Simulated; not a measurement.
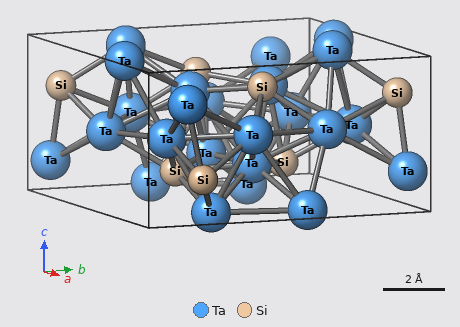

Crystalline Ta3Si (built on the database_86 type), before the relaxation. A ball-and-stick model of the cell of the calculation, seen slightly off an axis.

Case: structure listed in a database for this formula (P4_2/n, No. 86).

All numbers below come from DFT PBE, scalar-relativistic, plane waves, PAW.

Input file:
```yaml
crystal:
  lattice:
    - [10.1743892401, 0.0, 0.0]
    - [0.0, 10.1743892401, 0.0]
    - [0.0, 0.0, 5.19595151]
  atoms:
    - { symbol: Ta, position: [0.64602046, 0.5186161, 0.27416167] }
    - { symbol: Ta, position: [0.08596587, 0.39953393, 0.03127079] }
    - { symbol: Ta, position: [0.81292215, 0.71360889, 0.51447498] }
    - { symbol: Ta, position: [0.58596587, 0.89953393, 0.46872921] }
    - { symbol: Ta, position: [0.0186161, 0.85397954, 0.77416167] }
    - { symbol: Ta, position: [0.14602046, 0.0186161, 0.22583833] }
    - { symbol: Ta, position: [0.68707785, 0.78639111, 0.98552502] }
    - { symbol: Ta, position: [0.18707785, 0.28639111, 0.51447498] }
    - { symbol: Ta, position: [0.21360889, 0.68707785, 0.01447498] }
    - { symbol: Ta, position: [0.89953393, 0.41403413, 0.53127079] }
    - { symbol: Ta, position: [0.28639111, 0.81292215, 0.48552502] }
    - { symbol: Ta, position: [0.5186161, 0.35397954, 0.72583833] }
    - { symbol: Ta, position: [0.4813839, 0.64602046, 0.72583833] }
    - { symbol: Ta, position: [0.9813839, 0.14602046, 0.77416167] }
    - { symbol: Ta, position: [0.31292215, 0.21360889, 0.98552502] }
    - { symbol: Ta, position: [0.39953393, 0.91403413, 0.96872921] }
    - { symbol: Ta, position: [0.78639111, 0.31292215, 0.01447498] }
    - { symbol: Ta, position: [0.91403413, 0.60046607, 0.03127079] }
    - { symbol: Ta, position: [0.60046607, 0.08596587, 0.96872921] }
    - { symbol: Ta, position: [0.41403413, 0.10046607, 0.46872921] }
    - { symbol: Ta, position: [0.85397954, 0.9813839, 0.22583833] }
    - { symbol: Ta, position: [0.71360889, 0.18707785, 0.48552502] }
    - { symbol: Ta, position: [0.35397954, 0.4813839, 0.27416167] }
    - { symbol: Ta, position: [0.10046607, 0.58596587, 0.53127079] }
    - { symbol: Si, position: [0.7949747, 0.96978414, 0.71923901] }
    - { symbol: Si, position: [0.96978414, 0.2050253, 0.28076099] }
    - { symbol: Si, position: [0.03021586, 0.7949747, 0.28076099] }
    - { symbol: Si, position: [0.2949747, 0.46978414, 0.78076099] }
    - { symbol: Si, position: [0.53021586, 0.2949747, 0.21923901] }
    - { symbol: Si, position: [0.2050253, 0.03021586, 0.71923901] }
    - { symbol: Si, position: [0.46978414, 0.7050253, 0.21923901] }
    - { symbol: Si, position: [0.7050253, 0.53021586, 0.78076099] }
basis:
  ecutwfc: 420
kpoints:
  mp_grid: { grid: [4, 4, 8] }
hamiltonian:
  xc: pbe
scf:
  occupations: { method: gaussian, width: 0.1 }
output:
  forces: true
  stress: true
  eigenvalues: true
  write_density: true
  write_potential: true
  elf: true
  volumetric_format: npy
relax:
  adjacent_minimum: "off"
  f_tol: 0.01
  max_steps: 80
  cell: { stress_tol: 0.05 }
```

Launched with:
```bash
dft run input.yaml --threads 4 --pin off --max-ram 10240MiB --backend cpu --events-out ev --progress --plain --runs-dir out
```

> Predict the outcome.

The largest moves relative to the cell, 0.005 Å, are those of 16 atoms (Ta2, Ta3, Ta4, Ta7 and others). Ta18 goes along [1 −1 −3]. Largest moves by element: Ta 0.005 Å, Si 0.002 Å. The volume changes by +1.2 %, with a = b 10.174 → 10.218 Å (+0.4 %), c 5.196 → 5.211 Å (+0.3 %). Some distances before and after: Ta12–Ta13 2.995 → 3.013 Å, Ta17–Ta22 2.860 → 2.877 Å, Ta10–Ta22 2.995 → 3.010 Å, Ta11–Si27 2.821 → 2.836 Å. The space group stays P4_2/n (No. 86). Over 3 accepted moves (5 points after the start) the energy falls by 1.6 meV per atom. Largest force component: 0.076 eV/Å at the start, 0.0016 eV/Å at the end. Pressure: 2.49 GPa at the start and 0.00 GPa at the end. The line search rejected the trial step at point 1 of the run, counted from 0. The SCF was repeated once at an unchanged geometry on a basis and grid sized afresh for the cell, which shifted the energy by 0.1 meV per atom at most.

Timing: the PBE cell relaxation behind this (32 atoms in its input) took 5.4 min (wall time) on 4 threads of Intel Xeon 6975P-C (Granite Rapids), with a peak memory of 3.9 GiB. The host was shared, and the program was a development build.
